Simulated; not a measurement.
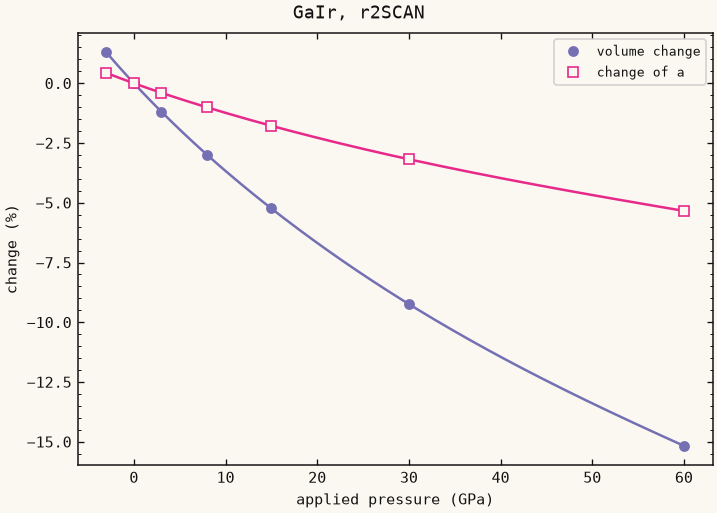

The plot gives the computed volume change and change of a against applied pressure for GaIr, space group Pm-3m (No. 221).

Cell as given: a = 3.026 Å, b = 3.026 Å, c = 3.026 Å, α = 90.00°, β = 90.00°, γ = 90.00°; 2 atoms.

Calculation: volume, enthalpy and cell of a crystal along a series of hydrostatic pressures at zero temperature, keeping its symmetry; changes are against the given cell; the k mesh follows the cell and the gap; plane waves with PAW datasets, Γ-centred k mesh. Level: r2SCAN, no spin polarisation.

```json
{"setting": "wave cutoff", "value": "500 eV"}
{"setting": "occupations", "value": "Gaussian"}
{"setting": "k mesh at zero pressure", "value": "14×14×14"}
{"setting": "smearing width at zero pressure", "value": "0.1 eV"}
```

The change of b equals the change of a; the change of c equals the change of a.

> Read off the course of the volume change.

It falls from 1.29 % at applied pressure −3 GPa to −15.17 % at 60 GPa.

> Read off the course of the change of a.

It falls from 0.43 % at applied pressure −3 GPa to −5.34 % at 60 GPa.

Cost: 7 timed runs behind this (inputs of 2 atoms) took 15 to 44 s of wall time each (median 18 s), on one thread of Arm Neoverse V2 or Intel Xeon 6975P-C (Granite Rapids). For example: r2SCAN cell relaxation, 44 s. The hosts were shared with other jobs. The program was a development build.
